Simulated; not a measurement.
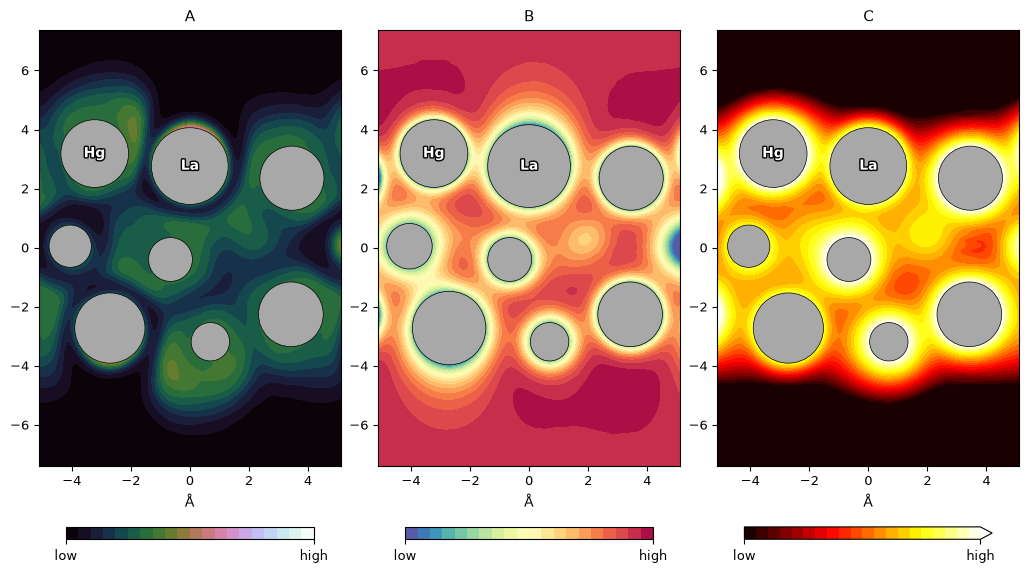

LaHg₂ (slab): 3 fields on the (110) plane of the calculation cell, a cut from vacuum to vacuum, with unlabelled colour scales. Grey discs cover the atomic cores.

Relaxed with some atoms or directions held in place (force components of up to 0.5 eV/Å remain); computed without spin polarisation.

Theory: DFT PBE, scalar-relativistic, plane waves, PAW.

**Match the panels to the quantities (electron localisation function, electrostatic potential energy of an electron and valence pseudo-density).**

Panel A: electron localisation function. Panel B: electrostatic potential energy of an electron (low next to the atoms, rising into the space between them). Panel C: valence pseudo-density. From the grid: La–Hg (3.25 Å): ρ at the midpoint is about 0.18 e/Å³; the ELF is about 0.20 at the midpoint: no shared electron pair shows on this line.

Time and hardware: the PBE relaxation behind this (9 atoms in its input) took 2.6 min of wall time on 4 threads of Arm Neoverse V1, with a peak memory of 1.9 GiB. The host was shared, and the program was a development build.
